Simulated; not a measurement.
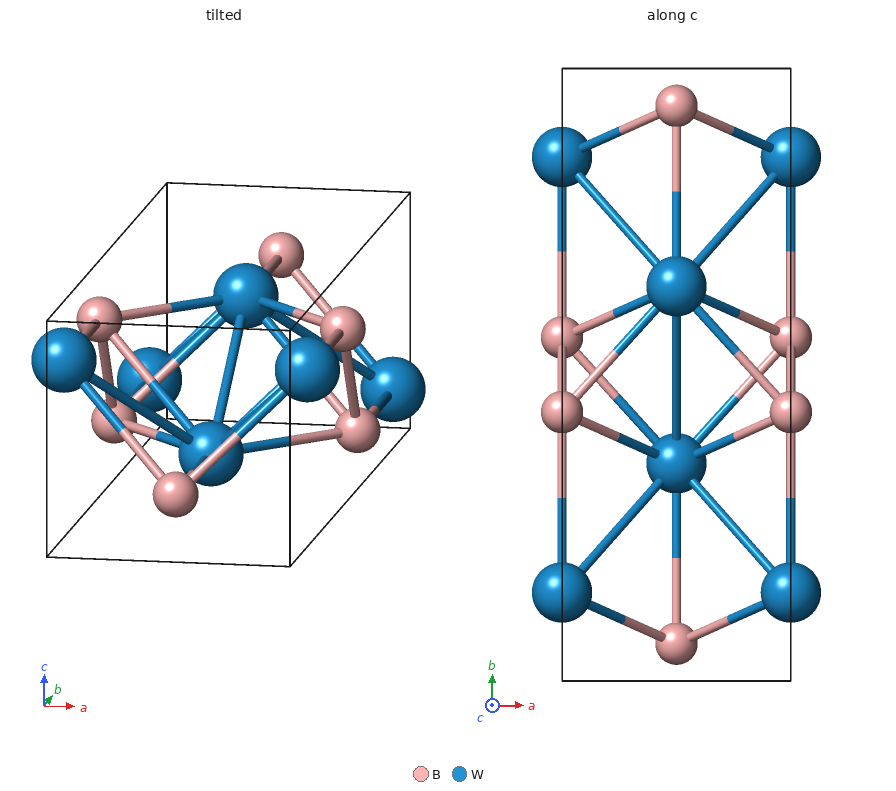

Ball-and-stick drawing of the structure, looking slightly off an axis and along the c axis. The edges of the conventional unit cell are marked.

BW, space group Cmcm (No. 63), a = 3.179 Å, b = 8.509 Å, c = 3.102 Å, α = 90.00°, β = 90.00°, γ = 90.00°. Starting structure: a structure listed in the Materials Project. Earlier steps of the study may have refined or changed the cell and positions. It was the input of a calculation with the program.

This one geometry was computed with an electronic-structure code (DFT, plane waves, PAW) at four levels of theory: LDA, PBE, PBE with spin-orbit coupling and r2SCAN.

Question: Which level gives the highest pressure at this volume, and what does that say about its equilibrium volume?

Answer: Highest: PBE (0.0 GPa) and PBE with spin-orbit coupling (-0.3 GPa), which points to the largest equilibrium volume. Lowest, with the smallest volume: LDA (-13.5 GPa). Levels within 0.5 GPa of each other can't be told apart.

Question: How does the band gap change with the level of theory?

Answer: All levels give a metal.

Question: Collect the results in a table.

Answer:
| level | cutoff (eV) | k-mesh of the run's cell | gap (eV) | pressure (GPa) |
| --- | --- | --- | --- | --- |
| LDA | 420 | 14×14×14 | metal | -13.5 |
| PBE | 420 | 14×14×14 | metal | 0.0 |
| PBE with spin-orbit coupling | 420 | 14×14×14 | metal | -0.3 |
| r2SCAN | 500 | 14×14×14 | metal | -4.9 |

Gaps are taken on the k-mesh, the band path or extra points of each run.

Wall times with 4 atoms in the input: PBE single point, 2 min; LDA single point, 2 min; r2SCAN single point, 3.3 min; PBE single point with spin-orbit coupling, 4.1 min. They ran on one thread of Arm Neoverse V2. Launch command: `dft run input.yaml --threads 1 --pin off --max-ram 2560MiB --backend cpu --events-out ev --progress --plain --runs-dir out`. Each time covers all that its run computed. The hosts were shared, so the times are rough. The program was a development build.
